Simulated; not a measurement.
```
Ge Si
1.0
     3.93031    0.00000    0.00000
    -1.96515    3.40375    0.00000
     0.00000    0.00000    6.49350
Ge Si
2 2
Direct
  0.33333 0.66667 0.00039
  0.66667 0.33333 0.50039
  0.33333 0.66667 0.37461
  0.66667 0.33333 0.87461
```

Space group P6₃mc; a cell that goes back to a database of computed crystals (as listed there, or changed since), not necessarily the ambient phase; computed pressure about −4 GPa in this cell.

Level of theory: Kohn-Sham DFT of a periodic cell, LDA, built-in PAW.

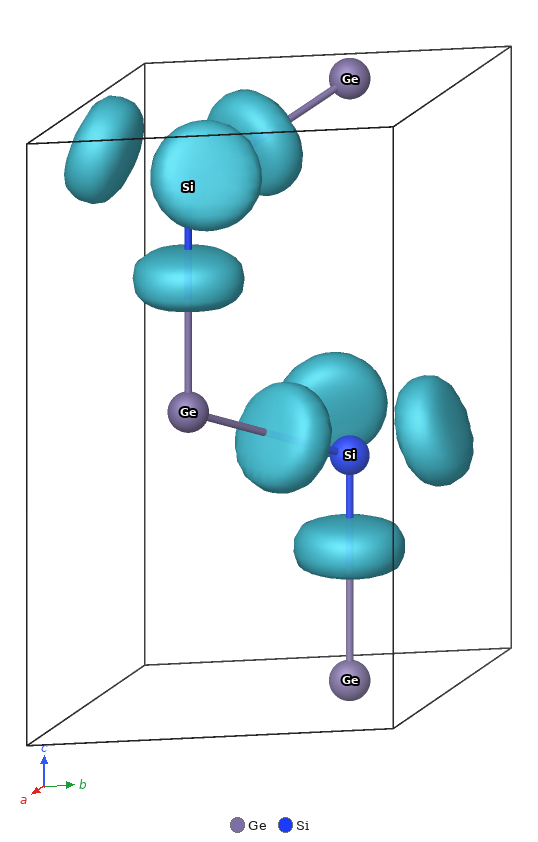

SiGe. Isosurface of the electron localisation function at 0.8 (cyan), seen slightly off an axis. Core shells and regions of very low density are left out. Sticks mark near contacts.

Core electrons are frozen (PAW), and the valence fields are smoothed inside the atomic spheres.

### Identify the bonds, lone pairs and shells in this picture.

The ELF exceeds this value in eight regions between bonded Ge–Si atoms (shared pairs), counted in one cell of 4 atoms. Any copies at cell faces, edges or corners count once.

Values along some short contacts:
Si–Ge (2.41 Å): the ELF peaks at about 0.90 between the atoms: localised, covalent bonding.

### Metal or insulator at this level of theory?

It is gapped, with a Kohn–Sham gap of 0.30 eV on the k-point mesh, an upper bound to the gap of this method.

Run time: a run of the LDA single point behind this (4 atoms in its input) took 6.2 s of wall time on 2 threads of Arm Neoverse N1, with a peak memory of 0.32 GiB. Command: `dft run input.yaml --threads 2 --pin off --max-ram 5632MiB --backend cpu --events-out ev --progress --plain --runs-dir out`. The host was shared, and the program was a development build.
